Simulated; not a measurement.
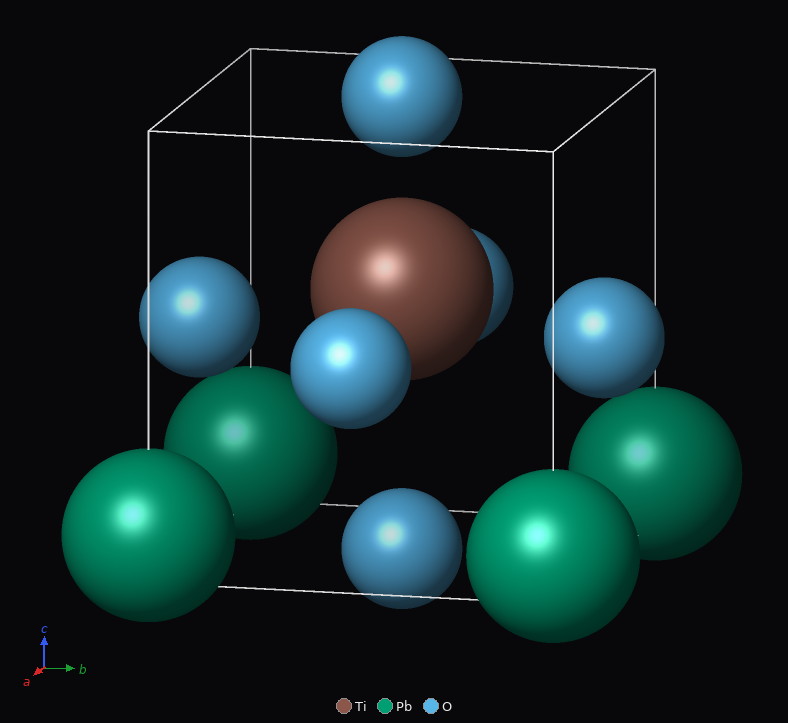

A spheres-only rendering, viewed slightly off an axis. The wireframe shows the conventional unit cell.

TiPbO$_{3}$, space group P4mm (No. 99), a = 3.78 Å, b = 3.78 Å, c = 4.18 Å, α = 90.00°, β = 90.00°, γ = 90.00°.

Level of theory and settings: unnamed code, DFT PBEsol, scalar-relativistic, plane waves, PAW, plane waves up to 420 eV, k-mesh 8×8×6, Gaussian smearing of 0.02 eV, no spin polarisation.

**Does it come out as a metal, or with a gap?**

A semiconductor at this level, with a gap of 1.56 eV on the k-mesh (the true edges may lie between mesh points, so the gap can be somewhat smaller).

The initial geometry was a structure listed in the Materials Project. Later steps of the study changed the cell or its atoms. The atoms were relaxed in a fixed cell with the program, DFT PBEsol, scalar-relativistic, plane waves, PAW.

At this level of theory the cell isn't at rest (compressed, at 8 GPa), so its distances can differ from those at equilibrium, the more so the softer the solid.

Time and hardware: the PBEsol relaxation behind this (5 atoms in its input) took 70 s of wall time on one thread of Arm Neoverse V2, with a peak memory of 0.48 GiB. The host was shared with other jobs. The program was a development build.
